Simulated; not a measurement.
```yaml
crystal:
  lattice:
    - [4.66434, 0.00000, 0.00000]
    - [-2.33217, 4.03944, 0.00000]
    - [0.00000, 0.00000, 7.36034]
  atoms:
    - { symbol: Mg, position: [0.33333, 0.66667, 0.00449] }
    - { symbol: Mg, position: [0.66667, 0.33333, 0.36494] }
    - { symbol: Mg, position: [0.00000, 0.00000, 0.62586] }
    - { symbol: Sb, position: [0.00000, 0.00000, 0.22507] }
    - { symbol: Bi, position: [0.66667, 0.33333, 0.77965] }
```

Space group P3m1. No gap opens at this level; semilocal functionals can close small gaps. Spin-orbit coupling, left out here, splits and shifts the levels of such heavy elements, by tenths of an eV up to several eV. The cell comes from a database of computed structures, not from a measurement.

Computed with DFT PBEsol, scalar-relativistic, plane waves, PAW.

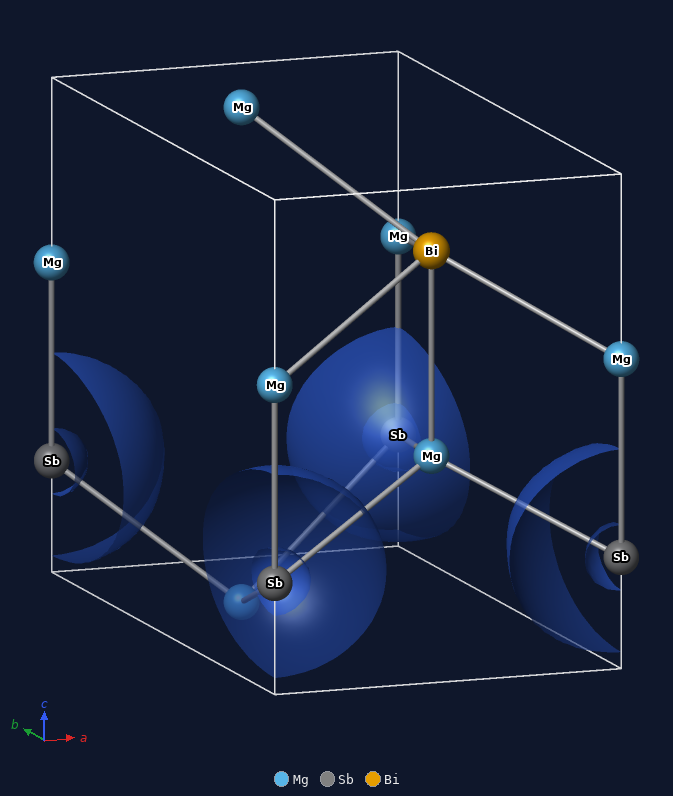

Mg3BiSb. Density of the Kohn–Sham states from −9.7 to −8.8 eV about the Fermi level (a separate group of bands), scaled to one electron a cell: blue surface at 0.02 1/Å³, in the conventional cell seen at an oblique angle.

Core electrons are frozen (PAW), so the fields are smoothed inside the atomic spheres.

Q: Which atoms and orbitals make up these states?

A: Projected on a minimal set of atomic orbitals (Löwdin), they are Sb 5s (80 %) and Mg 3s (15 %).
- In space (atomic cells sized by Bader volumes) the density divides as Sb about 90 %, Bi little and Mg little.
- It nearly vanishes midway along the shortest Bi–Mg contact.
- The group holds 2 electrons when full, in the cell of the calculation (5 atoms).

Run time: 17 s on 2 threads of AMD EPYC 7R43 64-Core Processor (Zen 3), on a shared host, peak memory 0.57 GiB.
